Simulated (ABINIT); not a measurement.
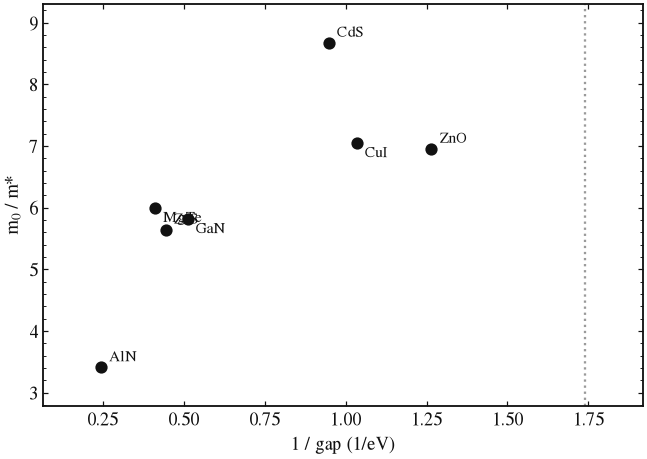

Inverse electron mass at the conduction-band bottom at Γ (harmonic mean of the principal masses, from density-functional perturbation theory in ABINIT) against the inverse direct gap on the same cell, functional and potentials, for wurtzite compounds. No spin polarisation, no spin-orbit coupling; potentials: PseudoDojo NC SR LDA v0.4.1 standard, PseudoDojo NC SR PBE v0.4.1 standard, PseudoDojo NC SR PBE v0.5 stringent and PseudoDojo NC SR PBEsol v0.4.1 standard.

| compound | functional | a (Å) | gap at Γ (eV) | m*/m0 |
| --- | --- | --- | --- | --- |
| ZnO | LDA | 3.249 | 0.790 | 0.144 |
| CuI | PBEsol | 4.310 | 0.966 | 0.142 |
| CdS | PBEsol | 4.150 | 1.054 | 0.115 |
| GaN | PBEsol | 3.180 | 1.948 | 0.172 |
| ZnS | PBE | 3.811 | 2.249 | 0.177 |
| MgTe | PBEsol | 4.520 | 2.422 | 0.167 |
| AlN | PBE | 3.128 | 4.057 | 0.293 |

> CdSe (PBEsol, a = 4.300 Å) has a gap of 0.575 eV (dotted line). Estimate its electron mass.

The two-band k·p rule m0/m* = 1 + Ep/Eg turns each pair into an energy Ep: ZnO 4.7, CuI 5.8, CdS 8.1, GaN 9.4, ZnS 10.4, MgTe 12.1 and AlN 9.8 eV, with a median of 9.4 eV. Ep varies from compound to compound, so the gap fixes the mass only roughly. With the median, m*/m0 = 1/(1 + 9.4/0.575) = 0.058. The run gives 0.056 (Ep = 9.6 eV), so the estimate is 2 % high.

This Ep is only what the two-band rule gives at this level of theory; tabulated Kane energies are larger. An understated gap makes such a mass too light. Spin-orbit coupling is left out, which matters for I, Te and Se. ZnO: the cell was built from a pattern and not relaxed, so its bond lengths can be off. The usual form of CuI is zincblende. The usual form of ZnS is zincblende, though both occur.

Timing: 16 timed runs behind this (inputs of 4 atoms) took 36 s to 21 min of wall time each (median 2.5 min), on 1 to 4 threads or MPI ranks of various AMD EPYC, Arm Neoverse and Intel Xeon processors. For example: LDA single point, 53 s on one thread; PBE single point (2 runs), 71 s to 2 min each on one thread; PBEsol single point (5 runs), 36 s to 5.9 min each on 1 to 4 threads or MPI ranks. Launch command of the longest: `abinit run.abi > log 2>&1`. The times give a sense of scale, and aren't a controlled comparison. The hosts were shared with other jobs, which can slow a run.
